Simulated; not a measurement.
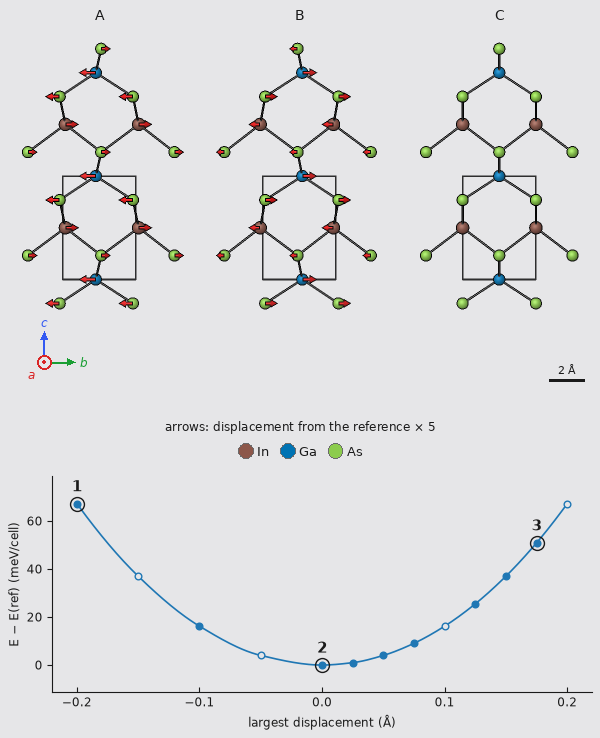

Energy scan for solid InGaAs2 (P-4m2), in which a normal mode at the zone centre (one arbitrary combination within a set of 2 degenerate modes) is frozen in with the cell fixed, the amplitude being the largest displacement of an atom. The frames are shuffled; the numbered points of the plot belong to them. Hollow markers are points alike by symmetry, not computed again. The picture is a ball-and-stick view of the cell of the calculation, repeated 2 × 1 × 2 with one cell outlined, seen along the a axis. Red arrows: displacements from the reference.

All numbers below come from an electronic-structure code, DFT PBEsol, scalar-relativistic, plane waves, PAW. (plane-wave cutoff 420 eV; k-point mesh 12 × 12 × 8; occupations gaussian; smearing width 0.15 eV; no spin polarisation). Energies (free energies at the smearing named) are counted from the cell as listed in its source, which wasn't relaxed.

> Match the frames to the points.

Point 1 is frame A (the amplitude −0.20 Å, 67.2 meV/cell); 2 is frame C (the amplitude 0.00 Å, 0.0 meV/cell); 3 is frame B (the amplitude 0.175 Å, 50.9 meV/cell). The harmonic wavenumber of the mode is 63 cm⁻¹, a stable vibration. The lowest computed point lies at the amplitude 0.00 Å (0.0 meV/cell). The end points stand at 67.2 meV/cell (−0.20 Å) and 67.2 meV/cell (0.20 Å). The well is symmetric. At the highest point the shortest interatomic distance is 2.50 Å, against 2.52 Å in the reference.

Wall-clock times, where recorded: PBEsol single point (9 runs, 4 atoms), 14 to 39 s each; PBEsol phonon run, 3.6 min. They ran on 2 threads of Intel Xeon Platinum 8488C (Sapphire Rapids). Launch command: `dft run input.yaml --threads 2 --pin off --max-ram 5120MiB --backend cpu --events-out ev --progress --plain --runs-dir out`. Each time covers all that its run computed. The hosts were shared, so the times are rough. The program was a development build.
